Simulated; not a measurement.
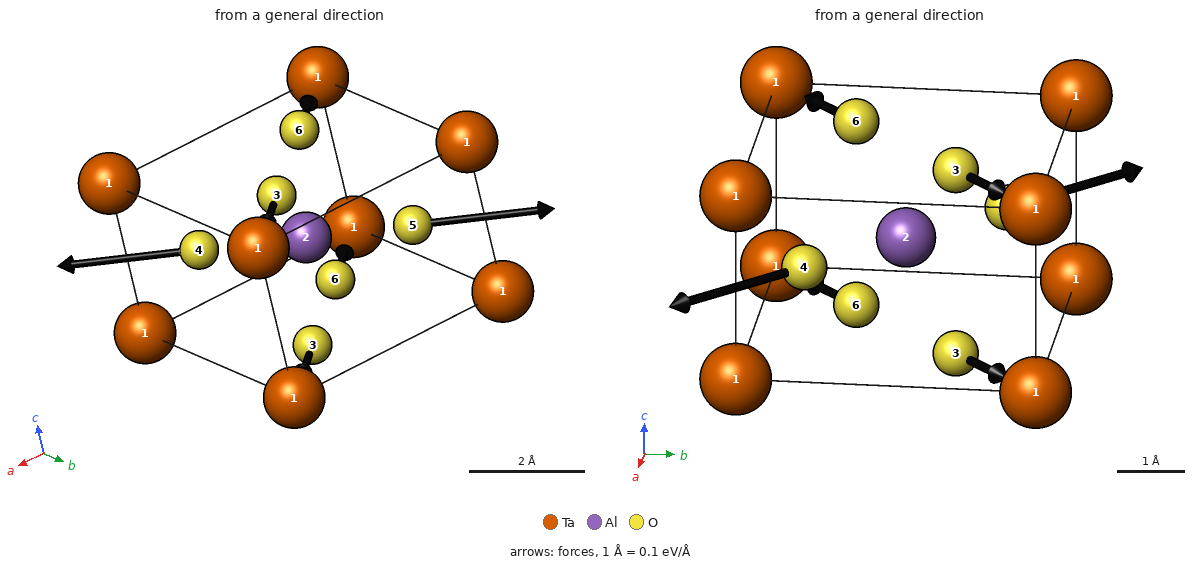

Spheres-only representation of a periodic structure, projected from two general directions. The simulation cell is drawn as a box. The arrows are the computed forces on the atoms.

System: TaAlO$_{4}$. The numbers come from DFT, HSE06, plane waves, PAW, using a 420 eV plane-wave basis, k-grid 4×4×6, no spin polarisation.

Are the atoms in equilibrium?

Answer. No. The atoms still feel forces of up to about 0.23 eV/Å, far above a usual threshold of 0.01 to 0.03 eV/Å.

Which atom is furthest from force balance?

Answer. O4 and O5, about 0.23 eV/Å.

It goes back to a structure listed in the Materials Project. Earlier steps of the study may have refined or changed the cell and positions. An electronic-structure calculation with the program was run on it.

Run time: the HSE06 single point behind this (6 atoms in its input) needed 1.8 min of wall time on 4 threads of AMD EPYC (Zen 3), with a peak memory of 1.7 GiB. The host was shared, and the program was a development build.
